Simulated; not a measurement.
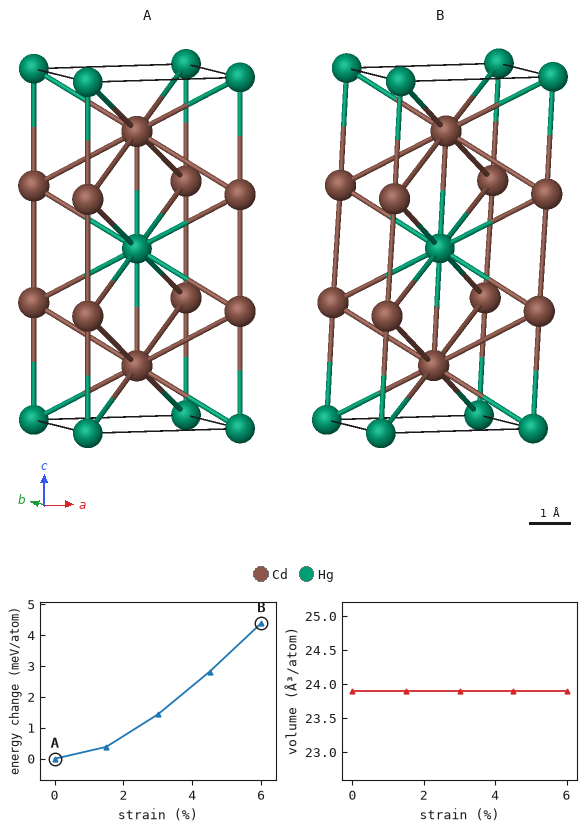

Members of a series of calculations on solid Cd$_{2}$Hg (set up in I4/mmm), marked on the first curve. Style: ball-and-stick. Shown: the cell of the calculation, from a free direction.

All numbers below come from an electronic-structure code, DFT PBE, scalar-relativistic, plane waves, PAW. (plane-wave cutoff 420 eV; k-point mesh 10 × 10 × 4; occupations gaussian; smearing width 0.1 eV; no spin polarisation)

### Describe the series.

Shear of c along a, cell held, atoms relaxed. A (strain 0.0 %): energy change 0.0 meV/atom, volume 23.90 Å³ per atom. B (strain 6.0 %): energy change 4.4 meV/atom, volume 23.90 Å³ per atom. The rest compares A with B. The drawn cell changes at constant volume: a = b unchanged at 4.035 Å, c 8.807 → 8.822 Å (+0.2 %), β 90.0° → 86.6°. Among the bonded contacts that change: Cd–Hg 3.207 → 3.147 to 3.272 Å, Cd–Cd 3.212 → 3.168 to 3.250 Å, Cd–Cd 2.929 → 2.943 Å.

Wall time of the runs with 6 atoms in the input, where recorded: PBE single point, 23 s; PBE relaxation (4 runs), 1.7 min each. They ran on one thread (processor not recorded). Each time covers all that its run computed. The program was a development build.
